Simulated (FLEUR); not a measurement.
## A series of single points on KCl

System: KCl (Fm-3m, 2 atoms in the cell).
Method: Kohn-Sham DFT of a periodic cell, PBEsol, all-electron, no spin polarisation (FLEUR MaX-R8.1 (later development tree)).

The 7 runs differ only in the geometry, by an even scaling of the cell at fixed fractional positions. The structure derives from an entry of the Crystallography Open Database.

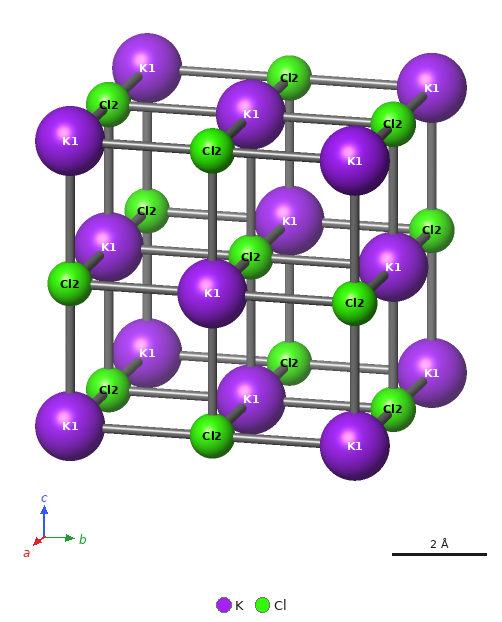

Figure 1. The structure of run 4 (ball-and-stick view of the cell 4 times as large as that of the calculation, set on its symmetry axes, seen slightly off an axis; atoms are numbered from 1 in the order of the input).

### Input of run 4
```
<?xml version="1.0" encoding="UTF-8" standalone="no"?>
<fleurInput fleurInputVersion="0.39">
   <comment>
      KCl                                                                                                 
   </comment>
   <calculationSetup>
      <cutoffs Kmax="4.1" Gmax="12.7" GmaxXC="12.7" numbands="0"/>
      <scfLoop itmax="60" minDistance="0.00001" maxIterBroyd="15" imix="Anderson" alpha="0.05" precondParam="0.0" spinf="2.0" sdNocoIR="T"/>
      <coreElectrons ctail="T" frcor="F" kcrel="0" coretail_lmax="0"/>
      <xcFunctional name="PBEs" relativisticCorrections="F"/>
      <magnetism jspins="1"/>
      <soc l_soc="F" theta="0.0" phi="0.0" spav="F"/>
      <expertModes spex="0" secvar="F"/>
      <geometryOptimization l_f="F" forcealpha="1.0" forcemix="BFGS" epsdisp="0.00001" epsforce="0.00001"/>
      <ldaU l_linMix="F" mixParam="0.05" spinf="1.0"/>
   </calculationSetup>
   <cell>
      <bzIntegration valenceElectrons="16.0" mode="hist" fermiSmearingEnergy="0.00183747">
         <kPointListSelection listName="default-1"/>
         <!-- k-points included here -->
         <xi:include xmlns:xi="http://www.w3.org/2001/XInclude" href="kpts.xml"> </xi:include>
      </bzIntegration>
      <!-- symmetry operations included here -->
      <xi:include xmlns:xi="http://www.w3.org/2001/XInclude" href="sym.xml"> </xi:include>
      <bulkLattice scale="1.0">
         <bravaisMatrix>
            <row-1>    0.0000000000000000     5.9459665592701612     5.9459665592701612</row-1>
            <row-2>    5.9459665592701612     0.0000000000000000     5.9459665592701612</row-2>
            <row-3>    5.9459665592701612     5.9459665592701612     0.0000000000000000</row-3>
         </bravaisMatrix>
      </bulkLattice>
   </cell>
   <atomSpecies>
      <species name="Potassium (K)" element="K" atomicNumber="19">
         <mtSphere radius="2.66" gridPoints="879" logIncrement="0.014"/>
         <atomicCutoffs lmax="10" lnonsphr="10"/>
         <electronConfig flipSpins="F">
            <coreConfig>(1s1/2) (2s1/2) (2p1/2) (2p3/2)</coreConfig>
            <valenceConfig>(3s1/2) (3p1/2) (3p3/2) (4s1/2)</valenceConfig>
            <stateOccupation state="(4s1/2)" spinUp="0.500000" spinDown="0.500000"/>
         </electronConfig>
         <energyParameters s="4" p="3" d="3" f="4"/>
         <lo type="SCLO" l="0" n="3" eDeriv="0"/>
         <lo type="HELO" l="1" n="4" eDeriv="0"/>
         <lo type="HELO" l="1" n="4" eDeriv="1"/>
         <lo type="SCLO" l="2" n="3" eDeriv="2"/>
         <lo type="SCLO" l="3" n="4" eDeriv="2"/>
      </species>
      <species name="Chlorine (Cl)" element="Cl" atomicNumber="17">
         <mtSphere radius="2.5" gridPoints="879" logIncrement="0.014"/>
         <atomicCutoffs lmax="10" lnonsphr="10"/>
         <electronConfig flipSpins="F">
            <coreConfig>(1s1/2) (2s1/2) (2p1/2) (2p3/2)</coreConfig>
            <valenceConfig>(3s1/2) (3p1/2) (3p3/2)</valenceConfig>
            <stateOccupation state="(3p1/2)" spinUp="0.833333" spinDown="0.833333"/>
            <stateOccupation state="(3p3/2)" spinUp="1.666667" spinDown="1.666667"/>
         </electronConfig>
         <energyParameters s="3" p="3" d="3" f="4"/>
         <lo type="SCLO" l="0" n="3" eDeriv="2"/>
         <lo type="SCLO" l="1" n="3" eDeriv="2"/>
         <lo type="SCLO" l="2" n="3" eDeriv="2"/>
         <lo type="SCLO" l="3" n="4" eDeriv="2"/>
      </species>
   </atomSpecies>
   <atomGroups>
      <atomGroup species="Potassium (K)">
         <relPos label="                   1">.0000000000 .0000000000 .0000000000</relPos>
         <force calculate="T" relaxXYZ="TTT"/>
      </atomGroup>
      <atomGroup species="Chlorine (Cl)">
         <relPos label="                   2">1.000/2.000 1.000/2.000 1.000/2.000</relPos>
         <force calculate="T" relaxXYZ="TTT"/>
      </atomGroup>
   </atomGroups>
   <output dos="F" band="F" slice="F">
      <checks vchk="F" cdinf="F"/>
      <bandDOS minEnergy="-.5*Htr" maxEnergy="0.5*Htr" sigma="0.015" storeEVData="T"/>
      <vacuumDOS vacdos="F" integ="F" star="F" nstars="0" locx1="0.0" locy1="0.0" locx2="0.0" locy2="0.0" nstm="0" tworkf="0.0"/>
      <unfoldingBand unfoldBand="F" supercellX="1" supercellY="1" supercellZ="1"/>
      <plotting iplot="0" polar="F">
         <plot TwoD="T" vec1="  1.0  0.0  0.0" vec2="  0.0  1.0  0.0" vec3="  0.0  0.0  1.0" zero="  0.0  0.0  0.0" file="plot"/>
      </plotting>
      <chargeDensitySlicing numkpt="0" minEigenval="0.0" maxEigenval="0.0" nnne="0" pallst="F"/>
      <specialOutput eonly="F"/>
      <moessbauerParams electricFieldGradient="T" isomerShift="T" coreHyperfine="T" valenceHyperfine="T"/>
      <magneticCircularDichroism mcd="F" energyLo="-10.0" energyUp="0.0"/>
   </output>
  <!-- We include the file relax.xml here to enable relaxations (see documentation) -->
  <xi:include xmlns:xi="http://www.w3.org/2001/XInclude" href="relax.xml"> <xi:fallback/> </xi:include>
</fleurInput>
```

Command:
```bash
inpgen -f crystal.txt -profile fastHighL; fleur_MPI
```

Lattice vectors (Å) and fractional positions of run 4:
```
   0.000000    3.146470    3.146470
   3.146470    0.000000    3.146470
   3.146470    3.146470    0.000000
K   0.000000  0.000000  0.000000
Cl  0.500000  0.500000  0.500000
```

Run 3 has the same physical settings and fractional positions; its lattice vectors (Å) are:
```
   0.000000    3.125352    3.125352
   3.125352    0.000000    3.125352
   3.125352    3.125352    0.000000
```

### Results, with one run withheld

| run | volume per atom (Å³) | free energy per atom, from the lowest run given (meV) | gap on the mesh (eV) |
| --- | --- | --- | --- |
| 1 | 29.282 | 2.16 | 5.23 |
| 2 | 29.905 | 0.00 | 5.16 |
| 3 | 30.528 | ? | ? |
| 4 | 31.151 | 0.39 | 5.03 |
| 5 | 31.774 | 2.61 | 4.97 |
| 6 | 32.397 | 5.94 | 4.91 |
| 7 | 33.020 | 10.27 | 4.85 |

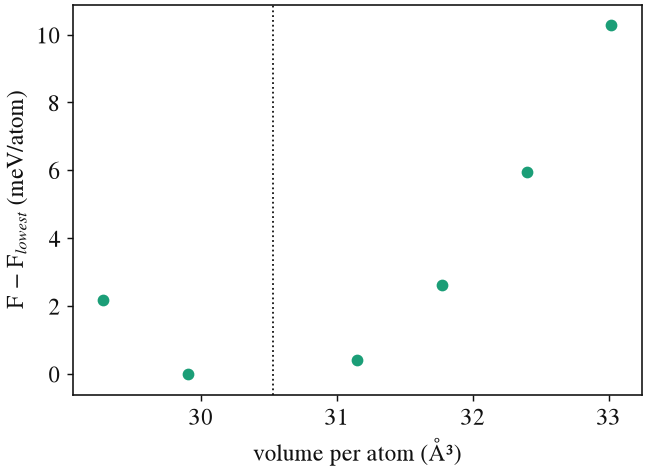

Figure 2. Free energy per atom of the runs given; the dotted line marks run 3.

Fit the runs given and predict run 3.

A cubic polynomial in V^(−2/3) (the Birch–Murnaghan form), fitted to the 6 runs given, misses them by at most 0.01 meV per atom. With x = V^(−2/3) − 0.10088 Å⁻², it reads F = 0.55428 − 1275.9 x + 3.6626e+05 x² + 1.9999e+06 x³ (meV per atom). At run 3 it gives −0.53 meV per atom, and the run itself gives −0.52. The fit has its minimum at 30.429 Å³ per atom, where V d²F/dV² gives 18.6 GPa: the bulk modulus at this level, since symmetry fixes the shape and the positions. The gap on the mesh goes, without turning, from 5.23 eV in run 1 to 4.85 eV in run 7; run 3 has 5.09 eV. These are gaps of this functional on this mesh, which can miss the band edges; they aren't the measured gap.

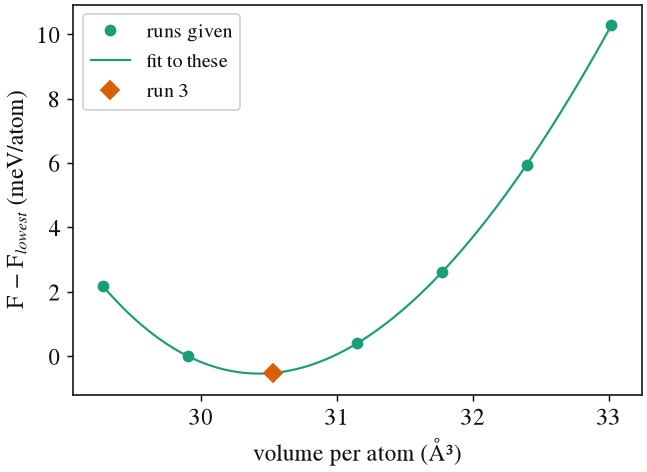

Figure 3. The fit and the withheld run.

### Output (run 3)
```
Welcome to FLEUR        (www.flapw.de)
      MaX-Release 8.1          (www.max-centre.eu)

 ========== k-point set info ==========
 Selected k-point list: default-1
 k-point list type: mesh
 7 x 7 x 7
 Number of k points: 20

 ------------Calculation Setup---------------------------
 Number of MPI-tasks      :            1
 Number of PE/node        :            1
 Number of OMP-threads    :            1
 Most efficient MPI parallelization for:
           1           2           4           5          10          20
 Additional eigenvalue parallelization possible
 Number of basis functions:          601
 Approximate size of matrices (H+S) per k-point:         0.005 GB
 --------------------------------------------------------

 Iteration:     1   Distance:       4.24855424 me/bohr^3

 Iteration:     2   Distance:       3.75276689 me/bohr^3

 Iteration:     3   Distance:       1.51306067 me/bohr^3

 Iteration:     4   Distance:       0.87841845 me/bohr^3

 Iteration:     5   Distance:       0.34544671 me/bohr^3

 Iteration:     6   Distance:       0.32775433 me/bohr^3

 Iteration:     7   Distance:       0.04726075 me/bohr^3

 Iteration:     8   Distance:       0.01578088 me/bohr^3

 Iteration:     9   Distance:       0.02257647 me/bohr^3

 Iteration:    10   Distance:       0.00096218 me/bohr^3

 Iteration:    11   Distance:       0.00127638 me/bohr^3

 Iteration:    12   Distance:       0.00006608 me/bohr^3

 Iteration:    13   Distance:       0.00002051 me/bohr^3

 Iteration:    14   Distance:       0.00000490 me/bohr^3

 ********************************************************************
 Run finished successfully
 Stop message:
   all done
 ********************************************************************
```

Wall-clock times with 2 atoms in the input: PBEsol equation of state (6 runs), 60 to 70 s each; PBEsol single point, 66 s. They ran on one thread of Arm Neoverse N1. Each time covers all that its run computed. The hosts were shared, so the times are rough.
